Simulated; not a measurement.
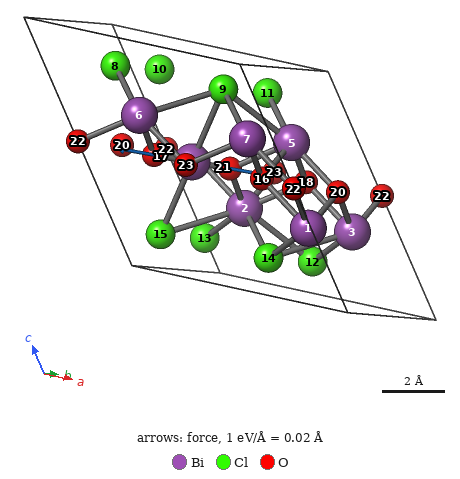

Starting geometry of a defect cell of composition Bi$_{7}$Cl$_{8}$O$_{8}$ (started half-way along a vacancy jump, in the symmetry of that start) with the computed forces as blue arrows. The picture is a ball-and-stick view of the cell of the calculation (origin shifted), seen from a free direction.

All numbers below come from an electronic-structure code, DFT PBEsol, scalar-relativistic, plane waves, PAW. (plane-wave cutoff 420 eV; k-point mesh 4 × 4 × 4; occupations gaussian; smearing width 0.05 eV; no spin polarisation; atoms relaxed in a fixed cell; force threshold 0.02 eV/Å; at most 60 steps)

Question: Is this structure relaxed? If not, where do the atoms go?

Answer: It isn't relaxed: the largest force vector, on O atoms, is 68.06 eV/Å. The final displacements follow the starting forces only in part (cosine between the two patterns 0.71). After 8 accepted moves (9 points after the start) the energy has fallen by 26.260 eV per cell of the calculation. The largest force component goes from 48 to 0.011 eV/Å. The line search rejected the trial step at point 7 of the run, counted from 0. The largest moves, 0.66 Å, are those of O atoms. By element the largest moves are O 0.66 Å, Bi 0.41 Å, Cl 0.36 Å. The cell stays as it was. Among the contacts that change: Bi–O 1.372 → 2.035 Å, Bi–Cl 2.923 → 2.625 Å, Bi–Cl 3.044 → 3.325 Å, Bi–Cl 3.044 → 2.786 Å. Bond angles that change, for instance: Bi–O–Bi 107.3° → 130.8°, Cl–Bi–O 140.4° → 156.4°, Cl–Bi–O 140.4° → 124.7°. Cost: 3.8 min on 4 threads of Intel(R) Xeon(R) Platinum 8488C (Sapphire Rapids) (shared host), peak memory 2.1 GiB.

Limits of the set-up: the cell has an odd number of electrons but was run without spin polarisation; the periodic images lie only 7.8 Å apart, so the values are limited by the cell's size.
